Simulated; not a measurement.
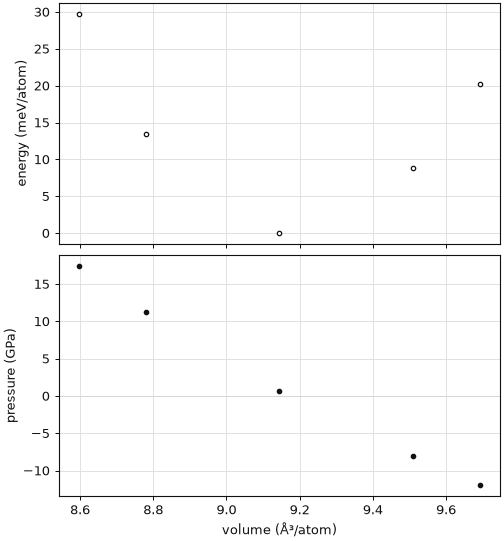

The figure shows the energy and pressure against volume for BN, space group R3m (No. 160).

Cell as given: a = 3.669 Å, b = 3.669 Å, c = 3.669 Å, α = 39.87°, β = 39.87°, γ = 39.87°; 2 atoms.

How it was computed, with an electronic-structure code: plane-wave DFT, no spin polarisation; energies at scaled volumes of the given cell, shape and fractions fixed, counted from the fit's minimum, third-order Birch-Murnaghan fit. Level: PBEsol.

| setting | value |
| --- | --- |
| k mesh | 12×12×12 |
| occupations | Fermi–Dirac |
| smearing width | 0.05 eV |
| potentials | built-in PAW |
| wave cutoff | 420 eV |
| density cutoff | 1680 eV |

The points at volume 8.9618 Å³/atom and 9.3276 Å³/atom are left out of the plot. What values does the calculation give there?

```csv
volume (Å³/atom),energy (meV/atom),pressure (GPa)
8.9618,3.72,5.77
9.3276,1.91,-3.88
```

Keep in mind: the atomic fractions, and in a volume scan the shape, are frozen while scaling, which makes layered, chain and framework solids too stiff.

The PBEsol equation of state behind this (2 atoms in its input) needed 12 s of wall time on 2 threads of Intel Xeon Platinum 8259CL (Skylake/Cascade Lake). The host was shared, and the program was a development build.
